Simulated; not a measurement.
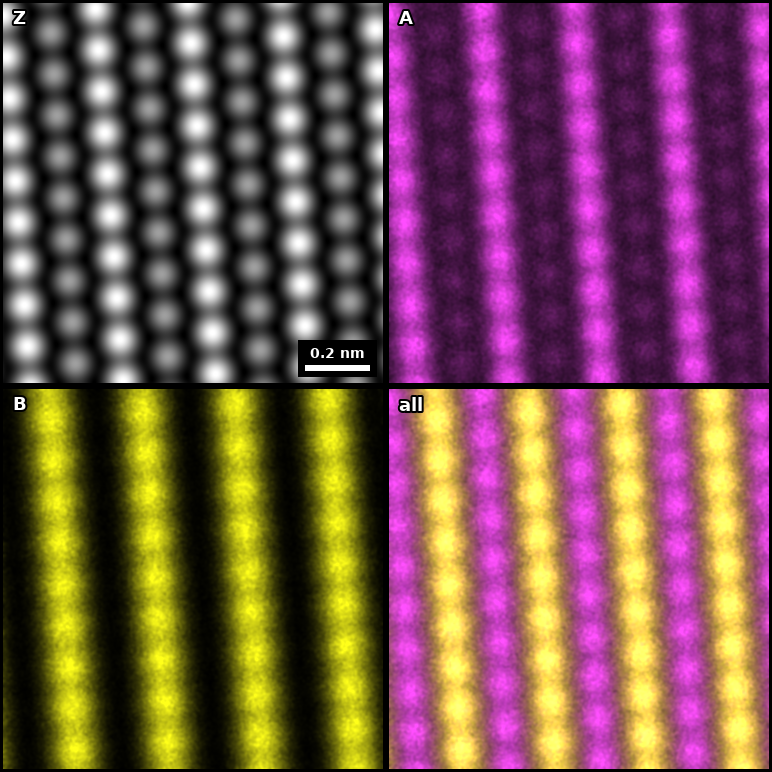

AlCu3 (Fm-3m, No. 225) along [210]. Panel Z: Simulation: incoherent imaging, intensity Z^1.7 per atom, probe width 0.89 Å, thin sample. The probe carries 25 % of its weight in a tail 2.5 times as wide. The display is stretched by a gamma of 0.8; percentages refer to the linear signal. The other panels are simulated element maps (the number of atoms of one element along the beam, blurred by 1.2 Å, with counting noise; each on its own scale, no channelling); the last overlays them. Atomic positions: the geometry relaxed with DFT PBE, scalar-relativistic, plane waves, PAW.

```cif
data_structure
_symmetry_space_group_name_H-M 'P 1'
_symmetry_Int_Tables_number 1
_cell_length_a 5.8556
_cell_length_b 5.8556
_cell_length_c 5.8556
_cell_angle_alpha 90.000
_cell_angle_beta 90.000
_cell_angle_gamma 90.000
_cell_volume 200.78
loop_
_atom_site_label
_atom_site_type_symbol
_atom_site_fract_x
_atom_site_fract_y
_atom_site_fract_z
_atom_site_occupancy
Al1 Al 0.00000 0.00000 0.00000 1
Cu1 Cu 0.50000 0.00000 0.00000 1
Cu2 Cu 0.25000 0.75000 0.75000 1
Cu3 Cu 0.25000 0.25000 0.75000 1
Al2 Al 0.00000 0.50000 0.50000 1
Cu4 Cu 0.50000 0.50000 0.50000 1
Cu5 Cu 0.25000 0.25000 0.25000 1
Cu6 Cu 0.25000 0.75000 0.25000 1
Al3 Al 0.50000 0.00000 0.50000 1
Cu7 Cu 0.00000 0.00000 0.50000 1
Cu8 Cu 0.75000 0.75000 0.25000 1
Cu9 Cu 0.75000 0.25000 0.25000 1
Al4 Al 0.50000 0.50000 0.00000 1
Cu10 Cu 0.00000 0.50000 0.00000 1
Cu11 Cu 0.75000 0.25000 0.75000 1
Cu12 Cu 0.75000 0.75000 0.75000 1
```

### Which element does each lettered map show?

A: Cu, B: Al. The projected cell (1.31 × 2.93 Å, 90°) holds 2 columns: 1 of Cu + Al and 1 of Cu. Columns shared by several elements: Cu + Al.

Cost: a run of the PBE elastic-constant calculation behind this (4 atoms in its input) took 5.3 min of wall time on one thread of Arm Neoverse V1, with a peak memory of 0.68 GiB. Command: `dft run input.yaml --threads 1 --pin off --max-ram 3072MiB --backend cpu --events-out ev --progress --plain --runs-dir out`. The host was shared, so the time is rough. The program was a development build.
